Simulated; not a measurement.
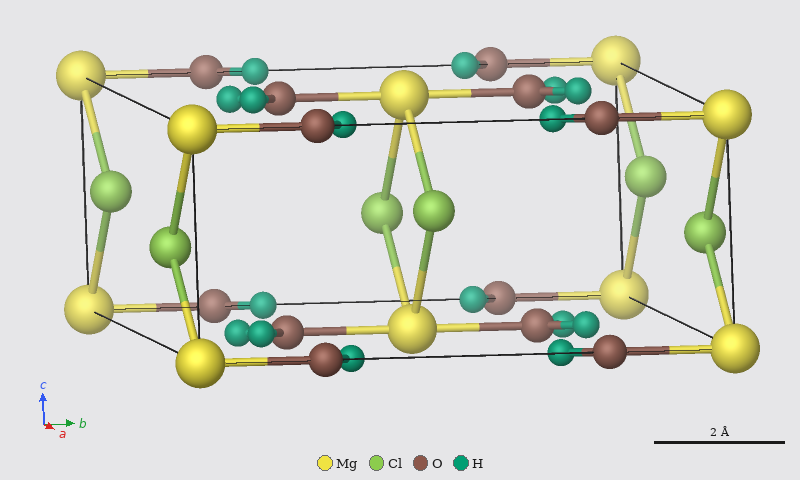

Figure: ball-and-stick view slightly off an axis. Thin lines show the conventional unit cell, with boundary atoms drawn in all their periodic places. Cell: a = 7.37 Å, b = 8.51 Å, c = 3.62 Å, α = 90.00°, β = 98.58°, γ = 90.00°.

Shown is a measured structure from the Crystallography Open Database, scaled to 97.6 % of the listed volume, as it stood before any relaxation. It was run through an electronic-structure code as a DFT input.

Question: What structure is drawn here?

Answer: The compound is MgH4Cl2O2. Space group C2/m (No. 12), lattice base-centred monoclinic. The cell has 18 atoms, namely 2 Mg, 8 H, 4 Cl, 4 O. Mg is coordinated by four Cl and two O in a distorted octahedral arrangement (about 2.5 Å to Cl, 2.0 Å to O). Around each Cl lie two Mg in a bent arrangement at about 2.5 Å. O is coordinated by two H and one Mg (about 1.0 Å to H, 2.0 Å to Mg). H is coordinated by one O at about 1.0 Å. The bonds build MgH4Cl2O2 chains along [001].

The numbers come from DFT, PAW plane waves, PBE, using a cutoff energy of 420 eV, k-points about 0.25 Å⁻¹ apart, Fermi-Dirac smearing of 0.1 eV, no spin polarisation.

Question: What does the calculation say: metal or gapped?

Answer: An insulator at this level, with a gap of 4.75 eV on the k-mesh.

Question: What are the atomic charges by Bader's partition?

Answer: Mg +1.73 e; H +0.60 e; Cl -0.82 e; O -1.24 e.

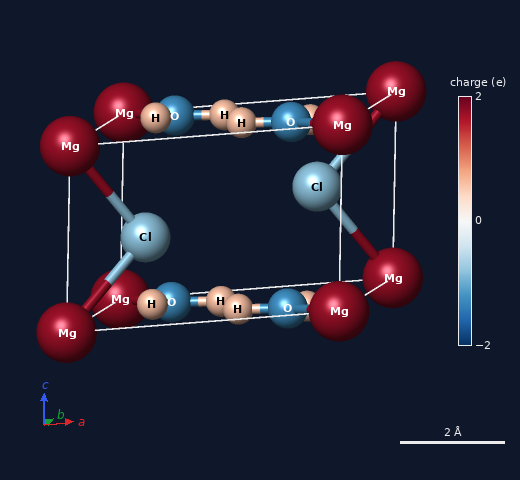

The atoms coloured by those charges. The run's cell of 9 atoms is drawn, so axes and origin can differ from the first picture.

Question: Do the forces and the stress vanish for this geometry?

Answer: No. The largest force is 0.37 eV/Å, on Cl. The pressure is 3.2 GPa, so the cell would expand. The stress isn't hydrostatic: its largest component is 4.5 GPa in size.

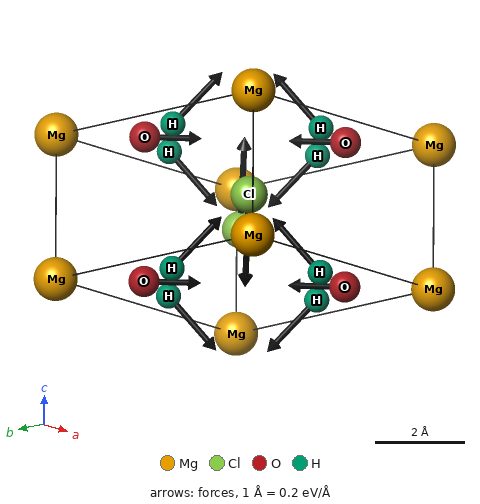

The forces as arrows. The run's cell of 9 atoms is drawn, so axes and origin can differ from the first picture.

The run behind this (9 atoms in its input) took 1.9 min of wall time on one thread (processor not recorded). The program was a development build.
